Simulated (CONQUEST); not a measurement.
**Run report: HBr, molecular dynamics (part 2 of 3)**

Continued. System: HBr (Fmmm, 8 atoms in the cell). Method: Kohn-Sham DFT of a periodic cell, PBEsol, PseudoDojo NC PBEsol, no spin polarisation (CONQUEST 1.3); 3×3×3 k-mesh, fermi-dirac of 0.01 eV. The structure derives from an entry of the Crystallography Open Database. The geometry was changed: volume scaled by 0.88.

Geometry of the input (Å; fractional positions):
```
5.3233  0.0000  0.0000
0.0000  5.4047  0.0000
0.0000  0.0000  5.8101
Br 0.0000  0.0000  0.5000
Br 0.0000  0.5000  0.0000
Br 0.5000  0.0000  0.0000
Br 0.5000  0.5000  0.5000
H  0.0000  0.0000  0.0000
H  0.0000  0.5000  0.5000
H  0.5000  0.0000  0.5000
H  0.5000  0.5000  0.0000
```

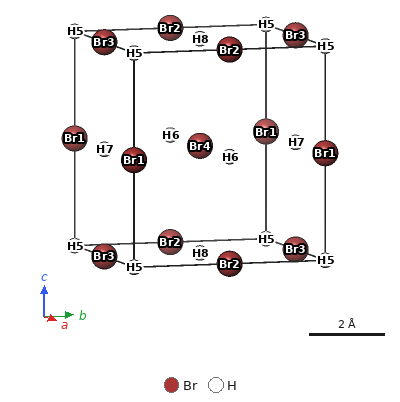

*The structure as given in the input (ball-and-stick view of the cell of the calculation, seen slightly off an axis; atoms are numbered from 1 in the order of the input).*

## What the program printed, continued
```
    MD step:      4 KE:         0.04101322 Ha IntEnergy:         -64.84666376 Ha TotalEnergy:         -64.80565054 Ha
    Ionic temperature       :   1079.26160397 K
    Maximum force:               0.00876480 Ha/a0
    Force Residual:              0.00728504 Ha/a0
    Energy change:              -0.00137473 Ha
    Conserved quantity H'   :    -64.80565054 Ha
    Components of conserved quantity
    Kinetic energy          :      0.04101322 Ha
    Potential energy        :    -64.84666376 Ha

      Simulation cell dimensions:    10.0595 a0 x    10.2134 a0 x    10.9795 a0

      Atomic coordinates (a0)
         Atom         X         Y         Z  Species
            1    0.0004   10.2104    5.4909        1
            2    0.0195    5.1150   10.9710        1
            3    5.0128   10.1962    0.0090        1
            4    5.0265    5.1217    5.4901        1
            5    0.0706   10.1113    0.0938        2
            6    0.0723    4.8808    5.3535        2
            7    5.0957   10.2110    5.3264        2
            8    4.8429    5.2013    0.0437        2
    get_T_and_KE: KE:     0.041013 Ha
    get_T_and_KE: T:   1079.261602 K
    get_P_and_stress:  P:    -8.536503 GPa
    get_P_and_stress: PV:     0.000000 Ha
    write_md_data: starting

    md_run: iteration     5
    integrate_pt: first call
    update_pos_and_box: starting

    Screened ion int: energy:     -46.475029617161 Ha

          Harris-Foulkes Energy            :       -64.848503918936245 Ha
          Free Energy (E-TS)               :       -64.848593025991164 Ha
          Harris-Foulkes Energy            :       -64.848487653875253 Ha
          Free Energy (E-TS)               :       -64.848578036278596 Ha
          Harris-Foulkes Energy            :       -64.848485708530376 Ha
          Free Energy (E-TS)               :       -64.848575914975115 Ha
          Harris-Foulkes Energy            :       -64.848484808036886 Ha
          Free Energy (E-TS)               :       -64.848575162734392 Ha
      PulayMixSC: Reached SCF tolerance of  0.44599E-05 after      4 iterations
      | Number of electrons      =        32.000033
      | GS Energy as E-(1/2)TS   =       -64.848529985385639 Ha
      | Free Energy as E-TS      =       -64.848575162734392 Ha
      |* Harris-Foulkes energy   =       -64.848484808036886 Ha
      |* DFT total energy        =       -64.848484719556311 Ha

      force: Maximum force :        0.01096234(Ha/a0) on atom         1 in y direction
      force: Force Residual:        0.00912824 Ha/a0
      force: Total stress:         11.27258721    10.19070498     6.27825304 GPa
      force: Average pressure:     -9.24718174 GPa

      get_E_and_F: Change in energy during last step of electronic optimisation:  0.90049E-06
    integrate_pt: second call

    MD step:      5 KE:         0.04281497 Ha IntEnergy:         -64.84848481 Ha TotalEnergy:         -64.80566984 Ha
    Ionic temperature       :   1126.67471774 K
    Maximum force:               0.01096234 Ha/a0
    Force Residual:              0.00912824 Ha/a0
    Energy change:              -0.00182105 Ha
    Conserved quantity H'   :    -64.80566984 Ha
    Components of conserved quantity
    Kinetic energy          :      0.04281497 Ha
    Potential energy        :    -64.84848481 Ha

      Simulation cell dimensions:    10.0595 a0 x    10.2134 a0 x    10.9795 a0

      Atomic coordinates (a0)
         Atom         X         Y         Z  Species
            1    0.0005   10.2097    5.4911        1
            2    0.0244    5.1171   10.9689        1
            3    5.0086   10.1918    0.0113        1
            4    5.0257    5.1255    5.4901        1
            5    0.0897   10.0840    0.1179        2
            6    0.0917    4.8208    5.3186        2
            7    5.1135   10.2100    5.2843        2
            8    4.7926    5.2267    0.0549        2
    get_T_and_KE: KE:     0.042815 Ha
    get_T_and_KE: T:   1126.674716 K
    get_P_and_stress:  P:    -8.502738 GPa
    get_P_and_stress: PV:     0.000000 Ha
    write_md_data: starting

    md_run: iteration     6
    integrate_pt: first call
    update_pos_and_box: starting

    Screened ion int: energy:     -46.473519086585 Ha

          Harris-Foulkes Energy            :       -64.850823388203338 Ha
          Free Energy (E-TS)               :       -64.850904656881241 Ha
          Harris-Foulkes Energy            :       -64.850797231833582 Ha
          Free Energy (E-TS)               :       -64.850882344073725 Ha
          Harris-Foulkes Energy            :       -64.850794164837254 Ha
          Free Energy (E-TS)               :       -64.850878640323444 Ha
          Harris-Foulkes Energy            :       -64.850793203639881 Ha
          Free Energy (E-TS)               :       -64.850878049655563 Ha
      PulayMixSC: Reached SCF tolerance of  0.50735E-05 after      4 iterations
      | Number of electrons      =        32.000031
      | GS Energy as E-(1/2)TS   =       -64.850835626647722 Ha
      | Free Energy as E-TS      =       -64.850878049655563 Ha
      |* Harris-Foulkes energy   =       -64.850793203639881 Ha
      |* DFT total energy        =       -64.850793099297249 Ha

      force: Maximum force :        0.01320826(Ha/a0) on atom         1 in y direction
      force: Force Residual:        0.01099511 Ha/a0
      force: Total stress:         11.19868190    10.21778037     6.26065576 GPa
      force: Average pressure:     -9.22570601 GPa

      get_E_and_F: Change in energy during last step of electronic optimisation:  0.96120E-06
    integrate_pt: second call

    MD step:      6 KE:         0.04509978 Ha IntEnergy:         -64.85079320 Ha TotalEnergy:         -64.80569342 Ha
    Ionic temperature       :   1186.79944816 K
    Maximum force:               0.01320826 Ha/a0
    Force Residual:              0.01099511 Ha/a0
    Energy change:              -0.00230840 Ha
    Conserved quantity H'   :    -64.80569342 Ha
    Components of conserved quantity
    Kinetic energy          :      0.04509978 Ha
    Potential energy        :    -64.85079320 Ha

      Simulation cell dimensions:    10.0595 a0 x    10.2134 a0 x    10.9795 a0

      Atomic coordinates (a0)
         Atom         X         Y         Z  Species
            1    0.0006   10.2091    5.4914        1
            2    0.0293    5.1191   10.9668        1
            3    5.0043   10.1875    0.0135        1
            4    5.0249    5.1292    5.4902        1
            5    0.1097   10.0556    0.1423        2
            6    0.1120    4.7584    5.2832        2
            7    5.1320   10.2087    5.2414        2
            8    4.7398    5.2532    0.0663        2
    get_T_and_KE: KE:     0.045100 Ha
    get_T_and_KE: T:   1186.799447 K
    get_P_and_stress:  P:    -8.441535 GPa
    get_P_and_stress: PV:     0.000000 Ha
    write_md_data: starting

    md_run: iteration     7
    integrate_pt: first call
    update_pos_and_box: starting

    Screened ion int: energy:     -46.471606224837 Ha

          Harris-Foulkes Energy            :       -64.853699689232258 Ha
          Free Energy (E-TS)               :       -64.853767435280645 Ha
          Harris-Foulkes Energy            :       -64.853656302179218 Ha
          Free Energy (E-TS)               :       -64.853730318204754 Ha
          Harris-Foulkes Energy            :       -64.853651585147958 Ha
          Free Energy (E-TS)               :       -64.853724298948933 Ha
          Harris-Foulkes Energy            :       -64.853650284379441 Ha
          Free Energy (E-TS)               :       -64.853723633651143 Ha
      PulayMixSC: Reached SCF tolerance of  0.58336E-05 after      4 iterations
      | Number of electrons      =        32.000028
      | GS Energy as E-(1/2)TS   =       -64.853686959015292 Ha
      | Free Energy as E-TS      =       -64.853723633651143 Ha
      |* Harris-Foulkes energy   =       -64.853650284379441 Ha
      |* DFT total energy        =       -64.853650165758964 Ha

      force: Maximum force :        0.01559782(Ha/a0) on atom         1 in y direction
      force: Force Residual:        0.01294314 Ha/a0
      force: Total stress:         11.15495568    10.20932284     6.23671712 GPa
      force: Average pressure:     -9.20033188 GPa

      get_E_and_F: Change in energy during last step of electronic optimisation:  0.13008E-05
    integrate_pt: second call

    MD step:      7 KE:         0.04792847 Ha IntEnergy:         -64.85365028 Ha TotalEnergy:         -64.80572182 Ha
    Ionic temperature       :   1261.23614781 K
    Maximum force:               0.01559782 Ha/a0
    Force Residual:              0.01294314 Ha/a0
    Energy change:              -0.00285708 Ha
    Conserved quantity H'   :    -64.80572182 Ha
    Components of conserved quantity
    Kinetic energy          :      0.04792847 Ha
    Potential energy        :    -64.85365028 Ha

      Simulation cell dimensions:    10.0595 a0 x    10.2134 a0 x    10.9795 a0

      Atomic coordinates (a0)
         Atom         X         Y         Z  Species
            1    0.0007   10.2084    5.4917        1
            2    0.0343    5.1213   10.9648        1
            3    5.0000   10.1831    0.0158        1
            4    5.0240    5.1330    5.4903        1
            5    0.1311   10.0258    0.1672        2
            6    0.1335    4.6932    5.2471        2
            7    5.1516   10.2071    5.1975        2
            8    4.6840    5.2810    0.0779        2
    get_T_and_KE: KE:     0.047928 Ha
    get_T_and_KE: T:   1261.236146 K
    get_P_and_stress:  P:    -8.366977 GPa
    get_P_and_stress: PV:     0.000000 Ha
    write_md_data: starting

    md_run: iteration     8
    integrate_pt: first call
    update_pos_and_box: starting

    Screened ion int: energy:     -46.469217232391 Ha

          Harris-Foulkes Energy            :       -64.857205185959430 Ha
          Free Energy (E-TS)               :       -64.857267014823677 Ha
          Harris-Foulkes Energy            :       -64.857142280491473 Ha
          Free Energy (E-TS)               :       -64.857205478268014 Ha
          Harris-Foulkes Energy            :       -64.857134081460543 Ha
          Free Energy (E-TS)               :       -64.857196847000623 Ha
          Harris-Foulkes Energy            :       -64.857133023436063 Ha
          Free Energy (E-TS)               :       -64.857195996072548 Ha
      PulayMixSC: Reached SCF tolerance of  0.70562E-05 after      4 iterations
      | Number of electrons      =        32.000030
      | GS Energy as E-(1/2)TS   =       -64.857164509754313 Ha
      | Free Energy as E-TS      =       -64.857195996072548 Ha
      |* Harris-Foulkes energy   =       -64.857133023436063 Ha
      |* DFT total energy        =       -64.857132848798017 Ha

      force: Maximum force :        0.01813395(Ha/a0) on atom         1 in y direction
      force: Force Residual:        0.01498875 Ha/a0
      force: Total stress:         11.15072069    10.23410539     6.19732013 GPa
      force: Average pressure:     -9.19404873 GPa

      get_E_and_F: Change in energy during last step of electronic optimisation:  0.10580E-05
    integrate_pt: second call

    MD step:      8 KE:         0.05138423 Ha IntEnergy:         -64.85713302 Ha TotalEnergy:         -64.80574880 Ha
    Ionic temperature       :   1352.17443205 K
    Maximum force:               0.01813395 Ha/a0
    Force Residual:              0.01498875 Ha/a0
    Energy change:              -0.00348274 Ha
    Conserved quantity H'   :    -64.80574880 Ha
    Components of conserved quantity
    Kinetic energy          :      0.05138423 Ha
    Potential energy        :    -64.85713302 Ha

      Simulation cell dimensions:    10.0595 a0 x    10.2134 a0 x    10.9795 a0

      Atomic coordinates (a0)
         Atom         X         Y         Z  Species
            1    0.0007   10.2078    5.4919        1
            2    0.0393    5.1234   10.9627        1
            3    4.9957   10.1788    0.0182        1
            4    5.0232    5.1367    5.4903        1
            5    0.1538    9.9943    0.1927        2
            6    0.1561    4.6246    5.2104        2
            7    5.1722   10.2051    5.1524        2
            8    4.6248    5.3103    0.0898        2
    get_T_and_KE: KE:     0.051384 Ha
    get_T_and_KE: T:   1352.174430 K
    get_P_and_stress:  P:    -8.300607 GPa
    get_P_and_stress: PV:     0.000000 Ha
    write_md_data: starting

    md_run: iteration     9
    integrate_pt: first call
    update_pos_and_box: starting

    Screened ion int: energy:     -46.466257522296 Ha

          Harris-Foulkes Energy            :       -64.861407249911593 Ha
          Free Energy (E-TS)               :       -64.861470181217058 Ha
          Harris-Foulkes Energy            :       -64.861330108862234 Ha
          Free Energy (E-TS)               :       -64.861393259989626 Ha
          Harris-Foulkes Energy            :       -64.861321511292502 Ha
          Free Energy (E-TS)               :       -64.861384398941979 Ha
          Harris-Foulkes Energy            :       -64.861319935520939 Ha
          Free Energy (E-TS)               :       -64.861382896128646 Ha
      PulayMixSC: Reached SCF tolerance of  0.80477E-05 after      4 iterations
      | Number of electrons      =        32.000034
      | GS Energy as E-(1/2)TS   =       -64.861351415824799 Ha
      | Free Energy as E-TS      =       -64.861382896128646 Ha
      |* Harris-Foulkes energy   =       -64.861319935520939 Ha
      |* DFT total energy        =       -64.861319765670444 Ha

      force: Maximum force :        0.02055762(Ha/a0) on atom         1 in y direction
      force: Force Residual:        0.01702050 Ha/a0
      force: Total stress:         11.13121626    10.28247353     6.15236358 GPa
      force: Average pressure:     -9.18868446 GPa

      get_E_and_F: Change in energy during last step of electronic optimisation:  0.15758E-05
    integrate_pt: second call

    MD step:      9 KE:         0.05554695 Ha IntEnergy:         -64.86131994 Ha TotalEnergy:         -64.80577298 Ha
    Ionic temperature       :   1461.71639739 K
    Maximum force:               0.02055762 Ha/a0
    Force Residual:              0.01702050 Ha/a0
    Energy change:              -0.00418691 Ha
    Conserved quantity H'   :    -64.80577298 Ha
    Components of conserved quantity
    Kinetic energy          :      0.05554695 Ha
    Potential energy        :    -64.86131994 Ha

      Simulation cell dimensions:    10.0595 a0 x    10.2134 a0 x    10.9795 a0

      Atomic coordinates (a0)
         Atom         X         Y         Z  Species
            1    0.0008   10.2073    5.4922        1
            2    0.0443    5.1255   10.9607        1
            3    4.9914   10.1744    0.0205        1
            4    5.0223    5.1405    5.4904        1
            5    0.1783    9.9610    0.2187        2
            6    0.1802    4.5522    5.1728        2
            7    5.1942   10.2027    5.1059        2
            8    4.5614    5.3414    0.1019        2
    get_T_and_KE: KE:     0.055547 Ha
    get_T_and_KE: T:   1461.716395 K
    get_P_and_stress:  P:    -8.222864 GPa
    get_P_and_stress: PV:     0.000000 Ha
    write_md_data: starting

    md_run: iteration    10
    integrate_pt: first call
    update_pos_and_box: starting

    Screened ion int: energy:     -46.462608441996 Ha

          Harris-Foulkes Energy            :       -64.866372162819459 Ha
          Free Energy (E-TS)               :       -64.866437606365793 Ha
          Harris-Foulkes Energy            :       -64.866289891074672 Ha
          Free Energy (E-TS)               :       -64.866356590526891 Ha
          Harris-Foulkes Energy            :       -64.866280217443006 Ha
          Free Energy (E-TS)               :       -64.866346522140347 Ha
          Harris-Foulkes Energy            :       -64.866279125748292 Ha
          Free Energy (E-TS)               :       -64.866345550953071 Ha
      PulayMixSC: Reached SCF tolerance of  0.73256E-05 after      4 iterations
      | Number of electrons      =        32.000038
      | GS Energy as E-(1/2)TS   =       -64.866312338350681 Ha
      | Free Energy as E-TS      =       -64.866345550953071 Ha
      |* Harris-Foulkes energy   =       -64.866279125748292 Ha
      |* DFT total energy        =       -64.866279023722925 Ha

      force: Maximum force :        0.02248302(Ha/a0) on atom         1 in y direction
      force: Force Residual:        0.01884099 Ha/a0
      force: Total stress:         11.08840784    10.30845851     6.08648249 GPa
      force: Average pressure:     -9.16111628 GPa

      get_E_and_F: Change in energy during last step of electronic optimisation:  0.10917E-05
    integrate_pt: second call
```

Time and hardware: the PBEsol dynamics run behind this took 78 s of wall time on one thread of Intel Xeon Platinum 8488C (Sapphire Rapids). Launch command: `OMP_NUM_THREADS=1 Conquest`. The host was shared, so the time is rough.
